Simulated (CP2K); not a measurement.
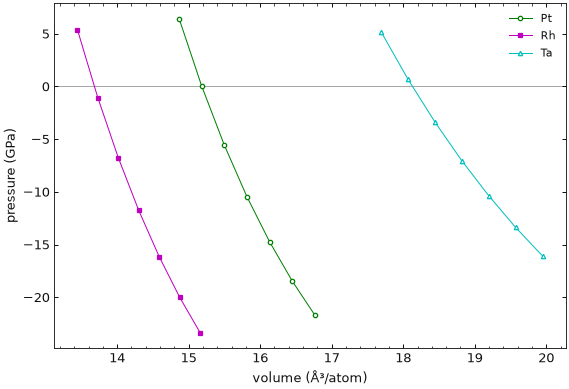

The figure shows the pressure against volume, with one curve for each element, for Pt, Rh and Ta (all in space group P6_3/mmc (No. 194)).

Calculation (CP2K 2026.2): DFT in Gaussian orbitals with a plane-wave density, no spin polarisation; energies at scaled volumes of the given cell, shape and fractions fixed, counted from the fit's minimum, third-order Birch-Murnaghan fit. Level: PBEsol.

occupations Fermi–Dirac; smearing width 0.05 eV; potentials GTH PBE with UZH TZVP basis; density cutoff 6123 eV.

Settings that differ: Pt: k mesh 11×11×6; Rh: k mesh 11×11×6; Ta: k mesh 11×11×5.

**Order the curves by fitted equilibrium volume, smallest first.**

Rh 13.680, Pt 15.184, Ta 18.128 Å³/atom.

**Order the curves by fitted bulk modulus, smallest first.**

Ta 202.6, Pt 287.5, Rh 296.9 GPa.

Limits of the calculation: spin-orbit coupling left out, heavy elements (Pt); the atomic fractions, and in a volume scan the shape, are frozen while scaling, which makes layered, chain and framework solids too stiff.

The computed values:

Pt:
```
volume (Å³/atom)  pressure (GPa)
           14.87            6.45
           15.18            0.04
           15.50           -5.56
           15.81          -10.46
           16.13          -14.73
           16.45          -18.45
           16.76          -21.69
```

Rh:
```
volume (Å³/atom)  pressure (GPa)
           13.44            5.40
           13.73           -1.07
           14.02           -6.76
           14.30          -11.76
           14.59          -16.15
           14.87          -20.00
           15.16          -23.36
```

Ta:
```
volume (Å³/atom)  pressure (GPa)
           17.69            5.20
           18.07            0.70
           18.44           -3.36
           18.82           -7.04
           19.19          -10.36
           19.57          -13.37
           19.95          -16.08
```

Timing: 3 timed runs behind this (PBEsol equation of state; inputs of 2 atoms) took 4.7 to 26 min of wall time each, on one thread of AMD EPYC 9R45 (Zen 5) or Intel Xeon Platinum 8259CL (Skylake/Cascade Lake). The hosts were shared with other jobs, which can slow a run.
